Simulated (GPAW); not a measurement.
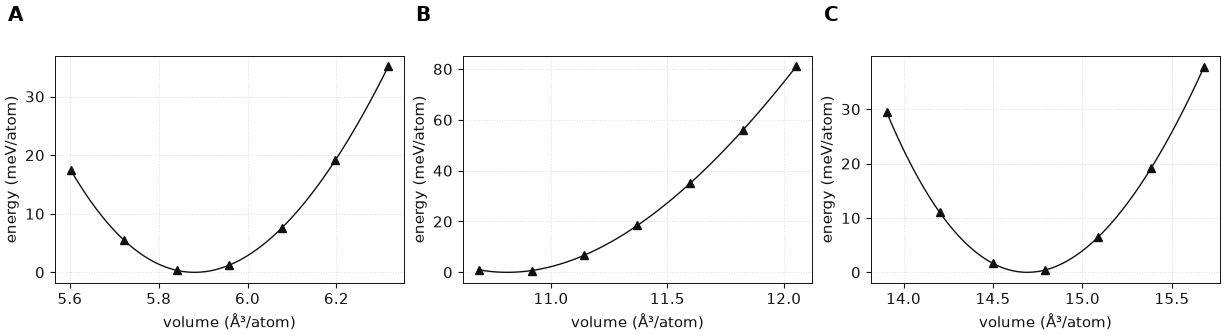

Each panel shows the energy against volume for one of these solids: BN, F-43m (No. 216); HfN, F-43m (No. 216); SnO₂, Fm-3m (No. 225).

Calculation (GPAW 26.7.0): PAW DFT in plane waves, on a grid or in atomic orbitals, no spin polarisation; energies at scaled volumes of the given cell, shape and fractions fixed, counted from the fit's minimum, third-order Birch-Murnaghan fit. Level: r2SCAN.

> Which panel belongs to which solid?

A is BN (energy from 0.32 meV/atom to 35.14 meV/atom, V0 5.881 Å³/atom, B0 391 GPa); B is SnO₂ (energy from 0.68 meV/atom to 81.03 meV/atom, V0 10.81 Å³/atom, B0 226 GPa); C is HfN (energy from 0.44 meV/atom to 37.84 meV/atom, V0 14.69 Å³/atom, B0 204 GPa).

For BN, limits of the calculation: the fit and the printed pressures may not fully agree, or the minimum may lie near the end of the range.

For HfN, limits of the calculation: the fit and the printed pressures may not fully agree, or the minimum may lie near the end of the range.

For SnO₂, limits of the calculation: the fit and the printed pressures may not fully agree, or the minimum may lie near the end of the range.

Cost: 3 timed runs behind this (r2SCAN equation of state; inputs of 2 to 3 atoms) took 3.3 to 15 min of wall time each, on one thread of various AMD EPYC and Arm Neoverse processors. The hosts were shared with other jobs, which can slow a run.
